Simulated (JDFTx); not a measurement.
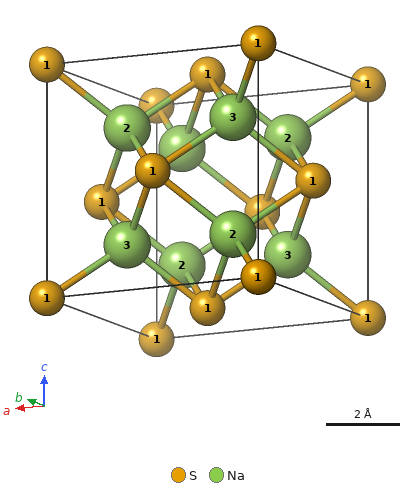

The structure as given in the input (ball-and-stick view of the cell 4 times as large as that of the calculation, set on its symmetry axes, seen at an oblique angle; atoms are numbered from 1 in the order of the input). An atom can appear more than once, as a periodic image.

## Geometry relaxation of Na$_{2}$S (part 1 of 2)

The run: geometry relaxation of Na$_{2}$S (3 atoms in the cell). Method and program: Kohn-Sham DFT of a periodic cell, r2SCAN, SG15-PBE-1.2, no spin polarisation (JDFTx 1.7.0 (patched build)).

The structure derives from an entry of the Crystallography Open Database.

## The input
```
include Na2S.lattice
coords-type Lattice
include Na2S.ionpos

ion-species pseudo/S.upf
ion-species pseudo/Na.upf
elec-cutoff 40 320
elec-ex-corr mgga-x-r2scan mgga-c-r2scan
kpoint-folding 4 4 4
elec-smearing Fermi 0.0018374661
elec-n-bands 18
electronic-SCF nIterations 100 energyDiffThreshold 1e-09
electronic-minimize nIterations 30 energyDiffThreshold 1e-7
forces-output-coords Cartesian
lattice-minimize nIterations 40 energyDiffThreshold 1e-6

dump-name run.$VAR
dump End Ecomponents EigStats BandEigs Kpoints Forces Stress
```

## File Na2S.lattice
```
lattice \
    0.0000000000     6.1860184690     6.1860184690 \
    6.1860184690     0.0000000000     6.1860184690 \
    6.1860184690     6.1860184690     0.0000000000
```

## File Na2S.ionpos
```
ion S      0.0000000000     0.0000000000     0.0000000000 1
ion Na     0.7500000000     0.7500000000     0.7500000000 1
ion Na     0.2500000000     0.2500000000     0.2500000000 1
```

Hardware: 2 threads of AMD EPYC (Zen 5), 64 GiB of memory available, shared host.

Launch command:
```bash
jdftx -c 2 -i Na2S.in -o Na2S.out
```

## Log
```
*************** JDFTx 1.7.0 (patched build) ***************

Input parsed successfully to the following command list (including defaults):
[... the input with its defaults ...]

---------- Setting up symmetries ----------

Found 48 point-group symmetries of the bravais lattice
Found 48 space-group symmetries with basis
Applied RMS atom displacement 0 bohrs to make symmetries exact.

---------- Initializing the Grid ----------
R =
[            0      6.18602      6.18602  ]
[      6.18602            0      6.18602  ]
[      6.18602      6.18602            0  ]
unit cell volume = 473.439
G =
[  -0.507854   0.507854   0.507854  ]
[   0.507854  -0.507854   0.507854  ]
[   0.507854   0.507854  -0.507854  ]
Minimum fftbox size, Smin = [  72  72  72  ]
Chosen fftbox size, S = [  72  72  72  ]

---------- Initializing tighter grid for wavefunction operations ----------
R =
[            0      6.18602      6.18602  ]
[      6.18602            0      6.18602  ]
[      6.18602      6.18602            0  ]
unit cell volume = 473.439
G =
[  -0.507854   0.507854   0.507854  ]
[   0.507854  -0.507854   0.507854  ]
[   0.507854   0.507854  -0.507854  ]
Minimum fftbox size, Smin = [  52  52  52  ]
Chosen fftbox size, S = [  54  54  54  ]

---------- Exchange Correlation functional ----------
Initialized LibXC exchange functional 'Re-regularized SCAN exchange by Furness et al'
Initialized LibXC correlation functional 'Re-regularized SCAN correlation by Furness et al'

---------- Setting up pseudopotentials ----------
Width of ionic core gaussian charges (only for fluid interactions / plotting) set to 0

Reading pseudopotential file 'pseudo/S.upf':
  'S' pseudopotential, 'PBE' functional
  Generated using ONCVPSP code by D. R. Hamann
  6 valence electrons, 0 orbitals, 4 projectors, 602 radial grid points, with lMax = 1
  Core radius for overlap checks: 1.63 bohrs.

Reading pseudopotential file 'pseudo/Na.upf':
  'Na' pseudopotential, 'PBE' functional
  Generated using ONCVPSP code by D. R. Hamann
  9 valence electrons, 0 orbitals, 4 projectors, 602 radial grid points, with lMax = 1
  Core radius for overlap checks: 2.01 bohrs.

Initialized 2 species with 3 total atoms.

Folded 1 k-points by 4x4x4 to 64 k-points.

---------- Setting up k-points, bands, fillings ----------
Reduced to 8 k-points under symmetry.
Computing the number of bands and number of electrons
Calculating initial fillings.
nElectrons:  24.000000   nBands: 18   nStates: 8

----- Setting up reduced wavefunction bases (one per k-point) -----
average nbasis = 5716.922 , ideal nbasis = 5720.680

---------- Setting up ewald sum ----------
Optimum gaussian width for ewald sums = 2.625991 bohr.
Real space sum over 1331 unit cells with max indices [  5  5  5  ]
Reciprocal space sum over 3375 terms with max indices [  7  7  7  ]

---------- Allocating electronic variables ----------
Initializing wave functions:  (No orbitals for LCAO)  bandwidth-limited random numbers

--------- Lattice Minimization ---------

Setting the auxilliary hamiltonian equal to the subspace hamiltonian.

-------- Electronic minimization -----------
Will mix electronic and kinetic density at each iteration.
	FillingsUpdate:  mu: +0.611509985  nElectrons: 24.000000
	FillingsUpdate:  mu: -0.072311242  nElectrons: 24.000000
SCF: Cycle:  0   F: -86.684689028296361   dF: -4.262e+01   |Residual|: 5.939e+00   |deigs|: 2.082e+00
	FillingsUpdate:  mu: -0.135406928  nElectrons: 24.000000
SCF: Cycle:  1   F: -92.186297854566845   dF: -5.502e+00   |Residual|: 1.055e+01   |deigs|: 2.977e-01
	FillingsUpdate:  mu: -0.296241715  nElectrons: 24.000000
SCF: Cycle:  2   F: -83.273338015323219   dF: +8.913e+00   |Residual|: 2.268e+01   |deigs|: 7.948e-01
	FillingsUpdate:  mu: -0.017310443  nElectrons: 24.000000
SCF: Cycle:  3   F: -94.196219621165980   dF: -1.092e+01   |Residual|: 1.100e+01   |deigs|: 1.547e+00
	FillingsUpdate:  mu: +0.092654324  nElectrons: 24.000000
SCF: Cycle:  4   F: -95.254923842412339   dF: -1.059e+00   |Residual|: 6.189e+00   |deigs|: 4.854e-01
	FillingsUpdate:  mu: -49.223016043  nElectrons: 24.000000
SCF: Cycle:  5   F: +301.804256145400871   dF: +3.971e+02   |Residual|: 7.372e+01   |deigs|: 4.342e+02
	FillingsUpdate:  mu: +1.328246077  nElectrons: 24.000000
SCF: Cycle:  6   F: -44.659184559187636   dF: -3.465e+02   |Residual|: 8.461e+00   |deigs|: 4.350e+02
	FillingsUpdate:  mu: +0.383939979  nElectrons: 24.000000
SCF: Cycle:  7   F: -82.380432926873951   dF: -3.772e+01   |Residual|: 5.454e+00   |deigs|: 7.684e-01
	FillingsUpdate:  mu: -14.791581978  nElectrons: 24.000000
SCF: Cycle:  8   F: +178.154140842379661   dF: +2.605e+02   |Residual|: 4.011e+01   |deigs|: 6.583e+01
	FillingsUpdate:  mu: -4.709300013  nElectrons: 24.000000
SCF: Cycle:  9   F: +161.862036234648940   dF: -1.629e+01   |Residual|: 2.961e+01   |deigs|: 5.641e+01
	FillingsUpdate:  mu: +0.803508369  nElectrons: 24.000000
SCF: Cycle: 10   F: -56.169550424418269   dF: -2.180e+02   |Residual|: 8.861e+00   |deigs|: 1.134e+01
	FillingsUpdate:  mu: -2537.071865642  nElectrons: 24.000000
SCF: Cycle: 11   F: +330.441037434899556   dF: +3.866e+02   |Residual|: 8.568e+01   |deigs|: 2.547e+03
	FillingsUpdate:  mu: +2.624465326  nElectrons: 24.000000
SCF: Cycle: 12   F: -22.570640428492993   dF: -3.530e+02   |Residual|: 1.239e+01   |deigs|: 2.548e+03
	FillingsUpdate:  mu: -1.848533506  nElectrons: 24.000000
SCF: Cycle: 13   F: +102.744753208428108   dF: +1.253e+02   |Residual|: 3.193e+01   |deigs|: 1.051e+01
	FillingsUpdate:  mu: +0.487563128  nElectrons: 24.000000
SCF: Cycle: 14   F: -89.824185789630235   dF: -1.926e+02   |Residual|: 1.588e+00   |deigs|: 8.975e+00
	FillingsUpdate:  mu: -0.000000000  nElectrons: 24.000000
SCF: Cycle: 15   F: -95.195700875688374   dF: -5.372e+00   |Residual|: 2.704e+00   |deigs|: 3.602e-01
	FillingsUpdate:  mu: -0.000000000  nElectrons: 24.000000
SCF: Cycle: 16   F: -95.365121347687975   dF: -1.694e-01   |Residual|: 3.222e+00   |deigs|: 2.779e-02
	FillingsUpdate:  mu: -0.000000000  nElectrons: 24.000000
SCF: Cycle: 17   F: -95.205008579745012   dF: +1.601e-01   |Residual|: 4.047e+00   |deigs|: 3.641e-02
	FillingsUpdate:  mu: -0.000000000  nElectrons: 24.000000
SCF: Cycle: 18   F: -95.254628164126487   dF: -4.962e-02   |Residual|: 3.714e+00   |deigs|: 1.374e-02
	FillingsUpdate:  mu: -0.000000000  nElectrons: 24.000000
SCF: Cycle: 19   F: -95.395289421591372   dF: -1.407e-01   |Residual|: 3.196e+00   |deigs|: 3.945e-02
	FillingsUpdate:  mu: +0.100000000  nElectrons: 24.000000
SCF: Cycle: 20   F: -95.605056540042568   dF: -2.098e-01   |Residual|: 1.494e+00   |deigs|: 8.836e-02
	FillingsUpdate:  mu: +0.100000000  nElectrons: 24.000000
SCF: Cycle: 21   F: -95.641558330945770   dF: -3.650e-02   |Residual|: 8.971e-01   |deigs|: 3.216e-02
	FillingsUpdate:  mu: +0.124906918  nElectrons: 24.000000
SCF: Cycle: 22   F: -95.660074098205257   dF: -1.852e-02   |Residual|: 5.387e-01   |deigs|: 2.348e-02
	FillingsUpdate:  mu: +0.100000000  nElectrons: 24.000000
SCF: Cycle: 23   F: -95.665247380056911   dF: -5.173e-03   |Residual|: 3.826e-01   |deigs|: 1.691e-02
	FillingsUpdate:  mu: +0.100000000  nElectrons: 24.000000
SCF: Cycle: 24   F: -95.666806730186835   dF: -1.559e-03   |Residual|: 2.738e-01   |deigs|: 7.741e-03
	FillingsUpdate:  mu: +0.128364878  nElectrons: 24.000000
SCF: Cycle: 25   F: -95.670272959361711   dF: -3.466e-03   |Residual|: 3.715e-02   |deigs|: 1.535e-02
	FillingsUpdate:  mu: +0.128583799  nElectrons: 24.000000
SCF: Cycle: 26   F: -95.670328363615852   dF: -5.540e-05   |Residual|: 1.646e-02   |deigs|: 2.100e-03
	FillingsUpdate:  mu: +0.128577899  nElectrons: 24.000000
SCF: Cycle: 27   F: -95.670334759522859   dF: -6.396e-06   |Residual|: 8.291e-03   |deigs|: 4.166e-04
	FillingsUpdate:  mu: +0.128645366  nElectrons: 24.000000
SCF: Cycle: 28   F: -95.670338073829583   dF: -3.314e-06   |Residual|: 3.271e-03   |deigs|: 8.260e-04
	FillingsUpdate:  mu: +0.128632290  nElectrons: 24.000000
SCF: Cycle: 29   F: -95.670338315062750   dF: -2.412e-07   |Residual|: 1.435e-03   |deigs|: 1.113e-04
	FillingsUpdate:  mu: +0.128615980  nElectrons: 24.000000
SCF: Cycle: 30   F: -95.670338395451111   dF: -8.039e-08   |Residual|: 2.810e-04   |deigs|: 7.188e-05
	FillingsUpdate:  mu: +0.128616987  nElectrons: 24.000000
SCF: Cycle: 31   F: -95.670338422343292   dF: -2.689e-08   |Residual|: 1.604e-04   |deigs|: 1.460e-05
	FillingsUpdate:  mu: +0.128622865  nElectrons: 24.000000
SCF: Cycle: 32   F: -95.670338427907268   dF: -5.564e-09   |Residual|: 9.560e-05   |deigs|: 1.495e-05
	FillingsUpdate:  mu: +0.128623771  nElectrons: 24.000000
SCF: Cycle: 33   F: -95.670338428965394   dF: -1.058e-09   |Residual|: 2.667e-05   |deigs|: 9.135e-06
	FillingsUpdate:  mu: +0.128625251  nElectrons: 24.000000
SCF: Cycle: 34   F: -95.670338429278956   dF: -3.136e-10   |Residual|: 2.308e-05   |deigs|: 8.171e-06
	FillingsUpdate:  mu: +0.128625433  nElectrons: 24.000000
SCF: Cycle: 35   F: -95.670338429381900   dF: -1.029e-10   |Residual|: 5.994e-06   |deigs|: 3.624e-05
SCF: Converged (|Delta E|<1.000000e-09 for 2 iters).

Setting wave functions to eigenvectors of Hamiltonian
# Lattice vectors:
R =
[            0      6.18602      6.18602  ]
[      6.18602            0      6.18602  ]
[      6.18602      6.18602            0  ]
unit cell volume = 473.439

# Strain tensor in Cartesian coordinates:
[            0            0            0  ]
[            0            0            0  ]
[            0            0            0  ]

# Stress tensor in Cartesian coordinates [Eh/a0^3]:
[  5.21356e-06            0            0  ]
[            0  5.21356e-06            0  ]
[            0            0  5.21356e-06  ]

# Ionic positions in lattice coordinates:
ion S   0.000000000000000   0.000000000000000   0.000000000000000 1
ion Na   0.750000000000000   0.750000000000000   0.750000000000000 1
ion Na   0.250000000000000   0.250000000000000   0.250000000000000 1

# Forces in Cartesian coordinates:
force S  -0.000000000000000   0.000000000000000  -0.000000000000000 1
force Na  -0.000000000000000   0.000000000000000  -0.000000000000000 1
force Na  -0.000000000000000   0.000000000000000   0.000000000000000 1

# Energy components:
   Eewald =      -50.8225765024739502
       EH =       33.1318734437384776
     Eloc =      -86.7001651388906822
      Enl =      -23.7551521667805297
      Exc =      -15.0585029577818101
       KE =       47.5341848928065929
-------------------------------------
     Etot =      -95.6703384293818999
       TS =        0.0000000000000011
-------------------------------------
        F =      -95.6703384293818999

LatticeMinimize: Iter:   0  F: -95.670338429381900  |grad|_K:  5.485e-04

-------- Electronic minimization -----------
Will mix electronic and kinetic density at each iteration.
	FillingsUpdate:  mu: +0.128625433  nElectrons: 24.000000
	FillingsUpdate:  mu: +0.128675566  nElectrons: 24.000000
SCF: Cycle:  0   F: -95.670338670877300   dF: -1.749e-07   |Residual|: 2.192e-03   |deigs|: 1.446e-05
	FillingsUpdate:  mu: +0.128670905  nElectrons: 24.000000
SCF: Cycle:  1   F: -95.670338716858723   dF: -4.598e-08   |Residual|: 1.037e-03   |deigs|: 5.520e-05
	FillingsUpdate:  mu: +0.128666892  nElectrons: 24.000000
SCF: Cycle:  2   F: -95.670338726363525   dF: -9.505e-09   |Residual|: 1.953e-04   |deigs|: 4.470e-05
	FillingsUpdate:  mu: +0.128667625  nElectrons: 24.000000
SCF: Cycle:  3   F: -95.670338727441560   dF: -1.078e-09   |Residual|: 6.076e-05   |deigs|: 8.871e-06
	FillingsUpdate:  mu: +0.128667811  nElectrons: 24.000000
SCF: Cycle:  4   F: -95.670338727636818   dF: -1.953e-10   |Residual|: 3.965e-05   |deigs|: 1.737e-06
	FillingsUpdate:  mu: +0.128667925  nElectrons: 24.000000
SCF: Cycle:  5   F: -95.670338727675457   dF: -3.864e-11   |Residual|: 6.040e-06   |deigs|: 2.264e-06
SCF: Converged (|Delta E|<1.000000e-09 for 2 iters).

Setting wave functions to eigenvectors of Hamiltonian
LatticeMinimize: 	Wolfe criterion not satisfied: alpha: 1  (E-E0)/|gdotd0|: -0.991369  gdotd/gdotd0: 0.978412 (taking cubic step)

-------- Electronic minimization -----------
Will mix electronic and kinetic density at each iteration.
	FillingsUpdate:  mu: +0.128667925  nElectrons: 24.000000
	FillingsUpdate:  mu: +0.128768291  nElectrons: 24.000000
SCF: Cycle:  0   F: -95.670339075023492   dF: -6.979e-07   |Residual|: 4.394e-03   |deigs|: 1.204e-06
	FillingsUpdate:  mu: +0.128759000  nElectrons: 24.000000
SCF: Cycle:  1   F: -95.670339259128568   dF: -1.841e-07   |Residual|: 2.071e-03   |deigs|: 1.104e-04
	FillingsUpdate:  mu: +0.128751063  nElectrons: 24.000000
SCF: Cycle:  2   F: -95.670339297184597   dF: -3.806e-08   |Residual|: 3.896e-04   |deigs|: 8.867e-05
	FillingsUpdate:  mu: +0.128752495  nElectrons: 24.000000
SCF: Cycle:  3   F: -95.670339301368074   dF: -4.183e-09   |Residual|: 1.226e-04   |deigs|: 1.715e-05
	FillingsUpdate:  mu: +0.128752894  nElectrons: 24.000000
SCF: Cycle:  4   F: -95.670339302127815   dF: -7.597e-10   |Residual|: 7.928e-05   |deigs|: 2.415e-06
	FillingsUpdate:  mu: +0.128753132  nElectrons: 24.000000
SCF: Cycle:  5   F: -95.670339302273064   dF: -1.452e-10   |Residual|: 1.198e-05   |deigs|: 4.151e-06
SCF: Converged (|Delta E|<1.000000e-09 for 2 iters).

Setting wave functions to eigenvectors of Hamiltonian
LatticeMinimize: 	Wolfe criterion not satisfied: alpha: 3  (E-E0)/|gdotd0|: -2.90103  gdotd/gdotd0: 0.930625 (taking cubic step)
```
